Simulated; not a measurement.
# Co3Mo (Pm-3m): a series of runs, part 2 of 2

The steps go on from the part before.

## 5. Single point, PBEsol, collinear spin, ferromagnetic start

File input.yaml:

```yaml
crystal:
  lattice:
    - [3.5626663367, 0.0, 0.0]
    - [0.0, 3.5626663367, 0.0]
    - [0.0, 0.0, 3.5626663367]
  atoms:
    - { symbol: Mo, position: [0.0, 0.0, 0.0], spin: 0.7428571429 }
    - { symbol: Co, position: [0.0, 0.5, 0.5], spin: 1.4857142857 }
    - { symbol: Co, position: [0.5, 0.0, 0.5], spin: 1.4857142857 }
    - { symbol: Co, position: [0.5, 0.5, 0.0], spin: 1.4857142857 }
hamiltonian:
  xc: pbesol
  pseudopotentials: { kind: paw }
magnetization:
  spin_polarized: true
  initial_magnetization: 5.2
  spin_locking: { lock_magnetization: hard }
kpoints:
  mp_grid: { grid: [6, 6, 6] }
scf:
  occupations: { method: fermi_dirac, width: 0.05 }
  lower_state_search: "off"
output:
  forces: true
  stress: true
  eigenvalues: true
  write_density: true
  write_potential: true
  elf: true
  volumetric_format: npy
```

Potentials or basis: built-in PAW.

Command:

```console
$ dft run input.yaml --threads 2 --pin off --max-ram 5632MiB --backend cpu --events-out ev --progress --plain --runs-dir out
```

Standard output:

```text
Warning: output.stress: scf.convergence.dr2_threshold = 1e-7 eV (the SCF's general default) is looser than the 4e-10 eV advised for a printed stress (1e-10 eV for each atom of the cell: 4). What an SCF threshold leaves in a stress goes as its square root, and in the free energy as the threshold itself, and one threshold admits the most on a small cell: of the crystals measured, under no hybrid functional and no lock of the moments, on runs that ended without the residual-converged pass, on stresses that held no estimate of that error, the worst erred by over 100 MPa in a component at 1e-7 eV an atom and by under 5 at 1e-10. Set scf.convergence.dr2_threshold to 4e-10 eV or tighter. The threshold is an SCF's pass mark: one that does not reach it within its budget of iterations ends unconverged, or closes short of it on a stop that the run arms, and scf.convergence.dr2_threshold's page says what that costs each kind of run
[... 83 lines left out ...]
  k-point 2 ↑: bands = ["-75.0472", "-75.0201", "-75.0102", "-39.8716", "-38.5336", "-38.5336", "-38.5096", "-38.3959", "-38.3959", "-38.3879", "-38.3763", "-38.3613", "-38.3613", "-14.1040", "-14.0314", "-14.0314", "13.3097", "15.2366", "15.4218", "16.1811", "16.3337", "16.5158", "16.5158", "17.5196", "18.4663", "18.4663", "18.7005", "18.7005", "18.7055", "19.0928", "19.3521", "19.4262", "20.1216", "20.9286", "20.9286", "21.3422", "22.3364", "23.3812", "27.5485", "27.5485", "30.6910", "31.2810", "32.2757"]
  k-point 19 ↓: bands = ["-73.2609", "-73.2609", "-73.2609", "-39.3941", "-36.8707", "-36.8097", "-36.8097", "-36.8097", "-36.6281", "-36.6281", "-36.6281", "-36.6087", "-36.6087", "-13.6016", "-13.6016", "-13.6016", "15.5189", "15.5189", "15.5189", "16.9190", "19.2968", "19.2968", "19.3529", "19.3529", "19.3529", "19.4118", "19.4118", "19.4118", "20.0168", "21.5077", "21.5077", "21.5077", "21.6163", "21.6163", "21.6163", "22.8894", "22.8894", "22.8894", "23.7307", "23.7307", "30.3606", "30.3606", "30.3606"]
```

rho_z.tsv:

```text
# z_ang	rho[e/angstrom^3]	rho_spin[e/angstrom^3]
# format = dft-planar-average/11
# lattice	3.562666337	0.000000000	0.000000000
# lattice	0.000000000	3.562666337	0.000000000
# lattice	0.000000000	0.000000000	3.562666337
# sites	4
# site	42	0.000000000	0.000000000	0.000000000
# site	27	0.000000000	1.781333168	1.781333168
# site	27	1.781333168	0.000000000	1.781333168
# site	27	1.781333168	1.781333168	0.000000000
0.000000	2.686538e0	2.179176e-1
0.148444	2.375315e0	1.854603e-1
0.296889	1.721898e0	1.219218e-1
0.445333	1.133965e0	7.332539e-2
0.593778	7.390046e-1	4.505036e-2
0.742222	5.159192e-1	2.840432e-2
[... 16 lines left out ...]
3.265777	1.721898e0	1.219218e-1
3.414222	2.375315e0	1.854603e-1
```

v_z.tsv:

```text
# z_ang	v_es[eV]	v_tot_up[eV]	v_tot_dn[eV]
# format = dft-planar-average/11
# xc	pbesol
# density_cutoff_ev	1680
# datasets	Mo=:simpson_from_first_knot:soft:shift=-753884	Co=:simpson_from_first_knot:soft:shift=-648408
# lattice	3.562666337	0.000000000	0.000000000
# lattice	0.000000000	3.562666337	0.000000000
# lattice	0.000000000	0.000000000	3.562666337
# sites	4
# site	42	0.000000000	0.000000000	0.000000000
# site	27	0.000000000	1.781333168	1.781333168
# site	27	1.781333168	0.000000000	1.781333168
# site	27	1.781333168	1.781333168	0.000000000
0.000000	-7.410488e-1	-1.675850e1	-1.635121e1
0.148444	1.609182e-1	-1.562657e1	-1.523953e1
0.296889	2.704839e0	-1.244585e1	-1.210805e1
0.445333	6.442066e0	-7.816027e0	-7.529452e0
0.593778	1.064874e1	-2.669381e0	-2.424897e0
0.742222	1.434939e1	1.820798e0	2.041871e0
[... 16 lines left out ...]
3.265777	2.704839e0	-1.244585e1	-1.210805e1
3.414222	1.609182e-1	-1.562657e1	-1.523953e1
```

It took 3.8 s on 2 threads of Arm Neoverse V1, shared host; peak memory 0.35 GiB.

What came out:

```yaml
Free_energy: -20175.2309 eV
Pressure: 11.5 GPa
Net_moment: 5.20 μB per cell
Absolute_moment: 5.25 μB per cell
Site_moments: Mo +0.57; Co +1.50 μB
```

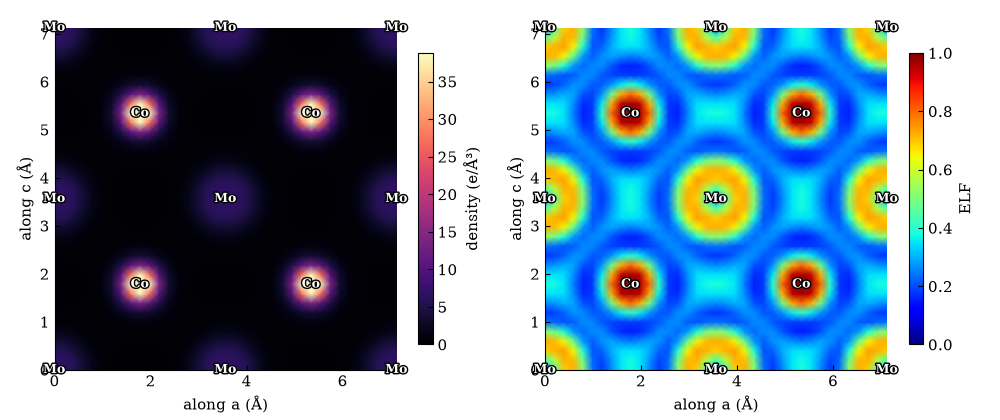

Density (left) and ELF (right) in the ac plane at y = 0.000 (fractional), which holds Mo and Co. Only atoms in the plane are labelled; the density scale stops at 38.81 e/Å³. Both are smooth PAW fields of the valence electrons: close to the nuclei they are not physical.

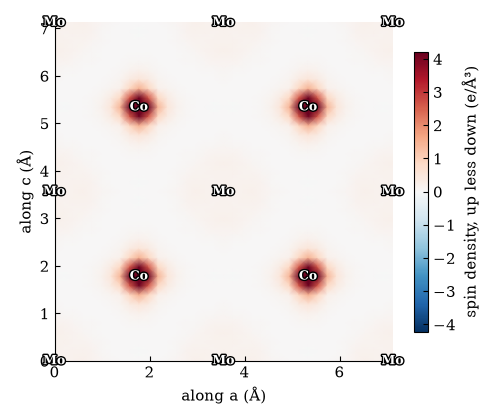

Spin density in the ac plane at y = 0.000 (fractional), which holds Mo and Co.

Caveat: the total moment is fixed, so each spin has its own Fermi level; the PAW data sets come from PBE, with cores solved anew for the run's functional, which leaves a small shift of forces and pressure; the thresholds are loose for stress.

## 6. Summary

```tsv
spin	fixed moment (μB)	pressure (GPa)	moment (μB)
collinear, program default start	0.0	-5.1	0.00
collinear, ferromagnetic start	1.8	-2.4	1.80
collinear, ferromagnetic start	3.5	3.5	3.50
collinear, ferromagnetic start	5.2	11.5	5.20
```

Alike in all rows: task single point; level PBEsol; potentials or basis built-in PAW; cell as given; k mesh 6 × 6 × 6; cutoff (eV) 420; smearing fermi-dirac 0.05 eV.

Caveats: the total moment is fixed, so each spin has its own Fermi level; the PAW data sets come from PBE, with cores solved anew for the run's functional, which leaves a small shift of forces and pressure; the thresholds are loose for stress.

Absolute energies hang on the potentials; compare differences alone.
